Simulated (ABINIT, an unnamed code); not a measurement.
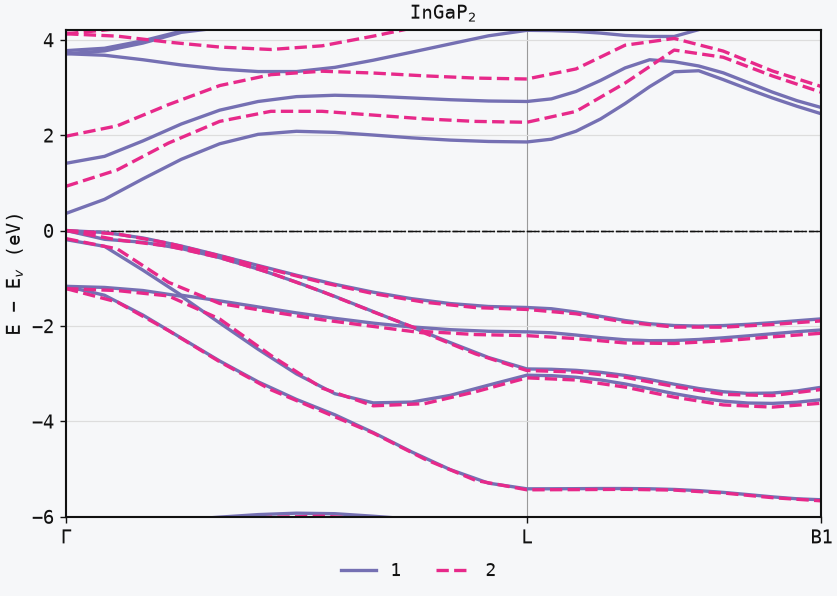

Band structures of InGaP2, space group R3m (No. 160), 4 atoms in the primitive cell (a = 4.055 Å, c = 19.903 Å (hexagonal axes)), by two methods on the same cell. Each is counted from its own valence-band top.

### Which curve is which? The methods: r2SCAN (ABINIT), LDA (unnamed-code LAPW).

1 is LDA (unnamed-code LAPW); 2 is r2SCAN (ABINIT). LDA (unnamed-code LAPW) gives a gap of 0.36 eV along the path and r2SCAN (ABINIT) gives a gap of 0.93 eV along the path.

Settings. LDA (unnamed-code LAPW): all-electron LAPW, no spin polarisation, no spin-orbit coupling, 8×8×8 k mesh, Fermi-Dirac smearing of 0.05 eV (unnamed code). r2SCAN (ABINIT): JTH PAW PBE v2.0, no spin polarisation, no spin-orbit coupling, 6×6×6 k mesh, 707 eV cutoff, Fermi-Dirac smearing of 0.05 eV (ABINIT).

In reduced coordinates of the cell that was run, L is (0.5, 0, 0) and B1 is (0.5, 0.187, −0.187). The two runs differ in program as well. The cell is at −4 GPa in LDA (unnamed-code LAPW) and −2 GPa in r2SCAN (ABINIT). Spin-orbit coupling is left out, which matters for In. LDA, GGA and most meta-GGA functionals understate gaps. The cell comes from a database of computed structures, and whether it is the stable form of this composition wasn't checked. r2SCAN (ABINIT): the PAW data sets were made with another functional.

Wall time with 4 atoms in the input: LDA band structure in the unnamed code, 50 s on 2 threads of Intel Xeon at 2.7 GHz. The hosts were shared with other jobs. The unnamed code was a development build.
